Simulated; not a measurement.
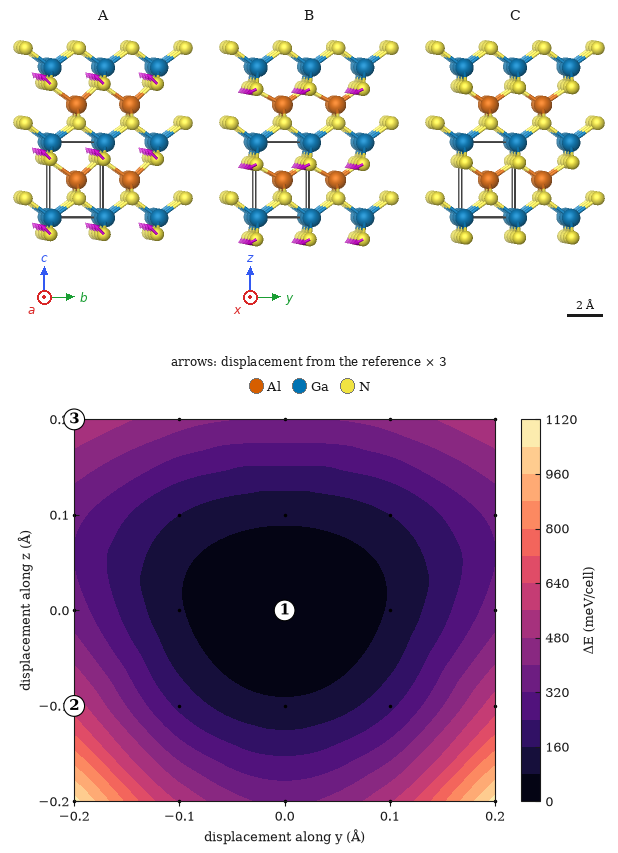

Crystalline AlGaN$_{2}$ (P-4m2): an N atom (one in each cell of 4 atoms) is moved over the plane of the Cartesian directions y and z, all else fixed. The map is interpolated between the computed points (dots). The frames are shuffled; each belongs to one numbered point. The picture is a ball-and-stick view of the cell of the calculation, repeated 2 × 2 × 2 with one cell outlined, seen nearly along the normal of the scanned plane. Purple arrows: displacements from the reference.

Computed with DFT LDA, scalar-relativistic, plane waves, PAW. Settings: plane-wave cutoff 420 eV; k-point mesh 8 × 8 × 6; occupations gaussian; smearing width 0.05 eV; no spin polarisation. Energies (free energies at the smearing named) are counted from the relaxed crystal.

**Which frame belongs to which numbered point?**

Point 1 is frame C, at (0.00, 0.00) and 0 meV/cell; 2 is frame B, at (−0.20, −0.10) and 603 meV/cell; 3 is frame A, at (−0.20, 0.20) and 546 meV/cell. In pairs of (displacement along y (Å); displacement along z (Å)): the lowest computed point lies at (0.00, 0.00) (0 meV/cell), the highest at (−0.20, −0.20), (0.20, −0.20) (1068 meV/cell).  Over the ranges scanned the energy rises by about as much along both axes.

Time and hardware: 15 of the runs behind this (LDA single point; inputs of 4 atoms) took 2 to 4.2 s of wall time each (median 2.7 s), on 1 to 2 threads of Intel Xeon Platinum 8375C (Ice Lake) or Intel Xeon Platinum 8488C (Sapphire Rapids). The hosts were shared, so the times are rough. The program was a development build.
